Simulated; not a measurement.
Ca

```xyz
2
Lattice="3.4801 0.0000 0.0000 0.0000 3.4807 0.0000 0.0000 0.0000 3.4795" Properties=species:S:1:pos:R:3 pbc="T T T"
Ca    0.0000    0.0000    0.0000
Ca    1.7401    1.7403    1.7398
```

Space group Im-3m (the run itself found Immm); a cell that goes back to a database of computed crystals (as listed there, or changed since), not necessarily the ambient phase; computed pressure about 30 GPa in this cell.

Method: Kohn-Sham DFT of a periodic cell, PBEsol, built-in PAW.

### What can the converged valence pseudo-density and electron localisation function tell about the bonding?

Ca–Ca (3.01 Å): ρ is about 0.11 e/Å³ halfway; the ELF is about 0.05 at the midpoint (no localised pair shows between them).

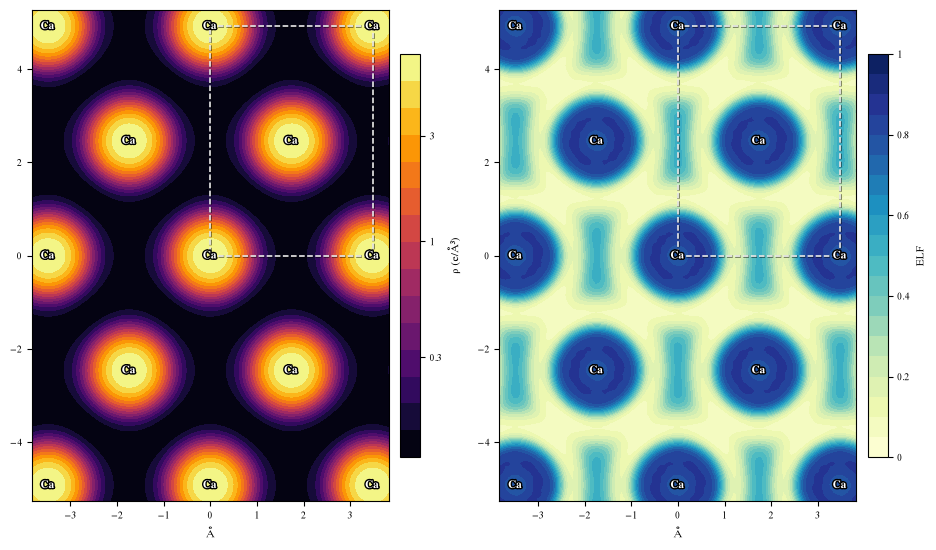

Computed valence pseudo-density and electron localisation function on the (011̄) plane of the conventional cell, in this order. 

In a PAW calculation such maps are meaningful between the atoms, not at the nuclei.

The PBEsol cell relaxation behind this took 6.4 s on 2 threads of AMD EPYC 9R45 (Zen 5), with a peak memory of 0.41 GiB. Command: `dft run input.yaml --threads 2 --pin off --max-ram 5632MiB --backend cpu --events-out ev --progress --plain --runs-dir out`. The host was shared with other jobs. The program was a development build.
